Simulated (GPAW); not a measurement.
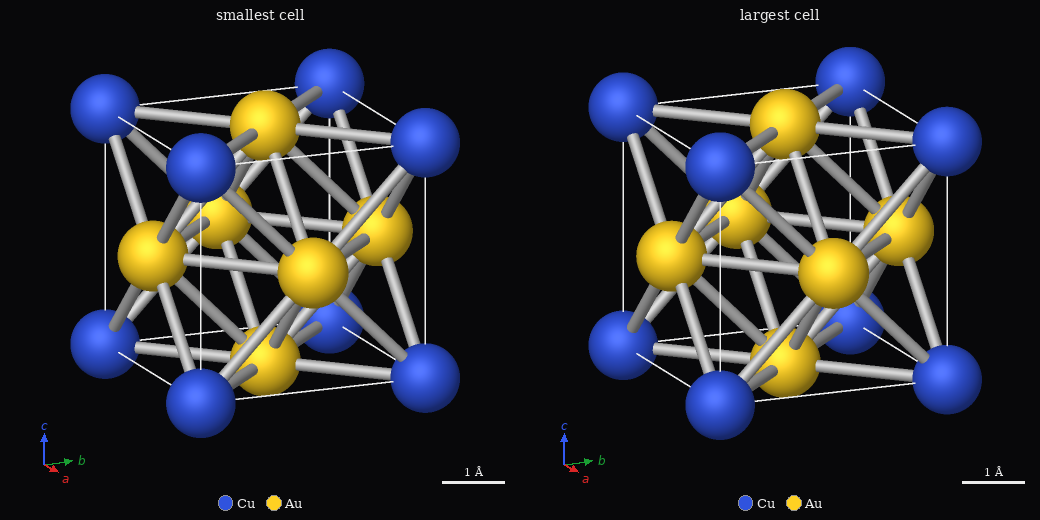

CuAu3, Cu₃Au (L1₂) type, space group Pm-3m (No. 221), relaxed (cell and atoms, zero pressure) with five choices of dispersion term on top of PBEsol; the smallest and the largest of the relaxed conventional cells are drawn to one scale (sticks follow a distance rule). The start was a structure as deposited in the Crystallography Open Database.

Alike in all runs: GPAW 26.7.0; functional PBEsol; potentials PAW data sets generated in the run's folder for this functional; cutoff 600 eV; k mesh 7 × 7 × 7 on the run's cell of 4 atoms; occupations fermi-dirac, width 0.05 eV; no spin polarisation; no spin-orbit coupling. All runs are metallic.

```tsv
level	volume (Å³/atom)	a (Å)
D3(BJ)-ATM	15.53	3.961
D4	15.63	3.969
D3(BJ)	?	?
none	15.92	3.994
D3	15.51	3.959
```

Fill in the row of D3(BJ).

Answer. Volume 15.38 Å³/atom; a 3.947 Å. That is the smallest volume of all.

Order the levels by the relaxed volume, smallest first.

Answer. D3(BJ) (15.38 Å³/atom), D3 (15.51 Å³/atom), D3(BJ)-ATM (15.53 Å³/atom), D4 (15.63 Å³/atom), none (15.92 Å³/atom). Rows within a few tenths of a per cent can't be told apart.

Caveat: later steps reuse the first step's grids; pairwise dispersion terms can overbind metals strongly; spin-orbit coupling is left out, which matters for Au, if less for volumes and forces than for levels.

Cost: 5 timed runs behind this (inputs of 4 atoms) took 1.8 to 1.9 min of wall time each (median 1.8 min), on one thread of Arm Neoverse V2. Among them: PBEsol cell relaxation, 1.8 min; PBEsol+D3 cell relaxation, 1.8 min; PBEsol+D4 cell relaxation, 1.8 min; PBEsol+D3(BJ) cell relaxation, 1.9 min. Each time covers all that its run computed. The hosts were shared with other jobs, which can slow a run.
